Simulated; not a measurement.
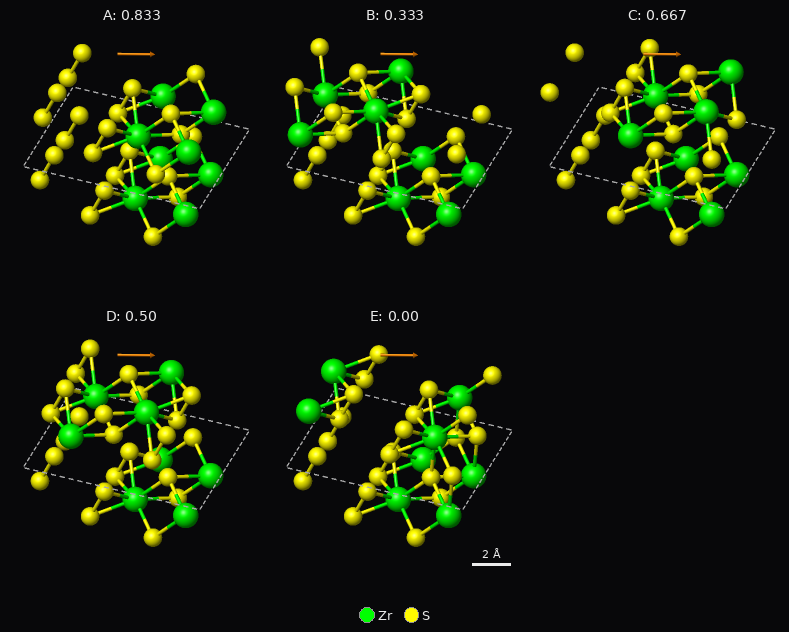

A scan of solid ZrS3 (P2_1/m): the crystal above a cut along the (1 0 −1) plane of the conventional cell (between a plane of S below and one of S above, 1.99 Å apart) is slid rigidly by fractions of an in-plane lattice vector 10.64 Å long (a generalised stacking fault). One cut stands in each cell, which starts 9.5 Å high; nothing is relaxed, and the dashed outline marks the cut, the arrow on top the direction of slip. The picture is a ball-and-stick view of the layers on both sides of the cut, seen obliquely from above.

Level of theory: DFT r2SCAN, scalar-relativistic, plane waves, PAW. Settings: plane-wave cutoff 500 eV; k-point mesh 7 × 3 × 3; occupations gaussian; smearing width 0.05 eV; no spin polarisation. Energies (free energies at the smearing named) are counted from the relaxed crystal.

**Order these geometries by energy, lowest first.**

Lowest first: E (the slip 0.00, 0 mJ/m²), B (the slip 0.333, 789 mJ/m²), C (the slip 0.667, 852 mJ/m²), D (the slip 0.50, 954 mJ/m²), A (the slip 0.833, 1315 mJ/m²). Over the whole scan: the curve starts and ends at zero, since a full lattice vector restores the crystal. Its highest computed point is 1315 mJ/m² at slip 0.833. The points are too sparse to place its extrema closely. Relaxation across the fault would lower the values.

Limits of the set-up: layers or molecules are held without a dispersion correction, so any spacing between them is unreliable.

Time and hardware: 8 of the runs behind this (r2SCAN single point; inputs of 16 atoms) took 62 s to 2.5 min of wall time each (median 1.8 min), on 2 threads of Intel Xeon at 2.5 GHz (Skylake/Cascade Lake). Launch command: `dft run input.yaml --threads 2 --pin off --max-ram 5120MiB --backend cpu --events-out ev --progress --plain --runs-dir out`. The hosts were shared with other jobs. The program was a development build.
